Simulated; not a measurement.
NbC

The calculation's input:

```
crystal:
  lattice:
    - [-0.066, 2.167, 2.167]
    - [2.167, -0.066, 2.167]
    - [2.167, 2.167, -0.066]
  atoms:
    - { symbol: Nb, position: [0.0, 0.0, 0.0] }
    - { symbol: C, position: [0.5, 0.5, 0.5] }
kpoints:
  mp_grid: { grid: [14, 14, 14] }
scf:
  occupations: { method: fermi_dirac, width: 0.08 }
hamiltonian:
  xc: pbesol
  pseudopotentials: { kind: paw }
output:
  forces: true
  stress: true
  eigenvalues: true
  efg: { contact_densities: true }
  write_density: true
  write_potential: true
  elf: true
  volumetric_format: npy
```

Launched as:

```sh
dft run input.yaml --threads 1 --pin off --max-ram 3072MiB --backend cpu --events-out ev --progress --plain --runs-dir out
```

Below, planes, directions and counts refer to the conventional cell (a = 3.16 Å, b = 3.16 Å, c = 7.39 Å, α = 90.00°, β = 90.00°, γ = 120.00°).

Space group R-3m; changed on purpose from its base cell (equal xy, yz and zx shear strains of -3 %, PAW files); computed pressure about 12 GPa in this cell; computed without spin polarisation.

The calculation used DFT, PBEsol, PAW with the program's default frozen-core files, scalar-relativistic.

> What can the converged valence pseudo-density and electron localisation function tell about the bonding?

Nb–C (2.20 Å): ρ at the midpoint is about 0.6 e/Å³; the ELF peaks at about 0.75 in the valence shell of C, 0.7 Å from its nucleus, and is about 0.25 at the midpoint.

> Does the calculation give a band gap?

It has no gap at the Fermi level in this calculation.

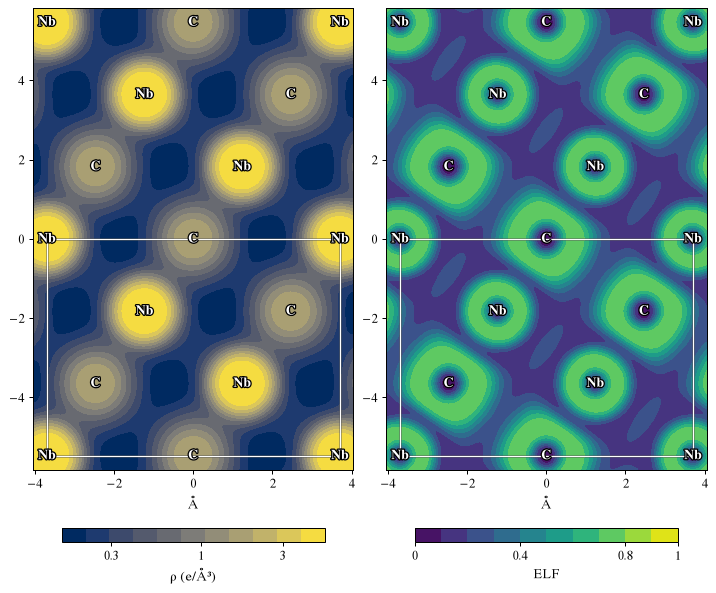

Computed valence pseudo-density and electron localisation function on the (110) plane of the conventional cell, in this order. 

Core electrons are frozen (PAW), and the valence fields are smoothed inside the atomic spheres.

Timing: the run behind this (2 atoms in its input) took 4.9 s (wall time) on one thread of Intel Xeon 6975P-C (Granite Rapids), with a peak memory of 0.45 GiB. The host was shared, and the program was a development build.
